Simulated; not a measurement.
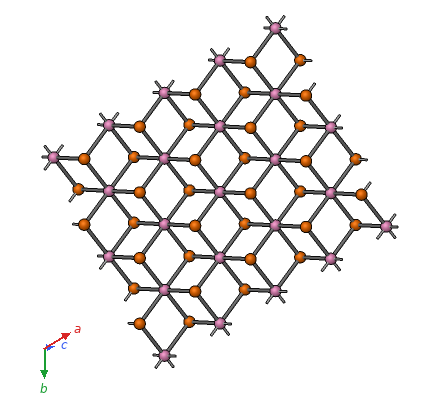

The picture shows a finite piece of the underlying net of a crystal structure, nodes on the atoms' positions. Nodes are coloured by topological kind. One layer is drawn. Edges to nodes outside the piece are drawn as stubs.

Question: Describe the net.

Answer: A binodal (3,6)-connected, two-periodic (layers) net. It is the kgd net, known from the layers of CdI2 (1T type).

Question: Give point symbol and coordination sequence of each kind of node.

Answer: 3-connected node: 4^3, sequence 3, 12, 9, 24, 15, 36; 6-connected node: 4^6.6^6.8^3, sequence 6, 6, 18, 12, 30, 18.

The net was derived as follows. ZrSe2 (space group P-3m1, No. 164). Coordinates: the geometry relaxed with DFT PBEsol, scalar-relativistic, plane waves, PAW. Bonds are taken as Se–Zr below 3 Å; no other contact counts. Atoms with one bond or none are removed and atoms with two bonds are replaced by edges, until no such atom is left. Se is a 3-connected node; Zr is a 6-connected node, in the ratio 2:1.

The PBEsol elastic-constant run behind this (3 atoms in its input) needed 8.3 min on one thread of Arm Neoverse V2, with a peak memory of 0.68 GiB. Launch command: `dft run input.yaml --threads 1 --pin off --max-ram 4096MiB --backend cpu --events-out ev --progress --plain --runs-dir out`. The host was shared, and the program was a development build.
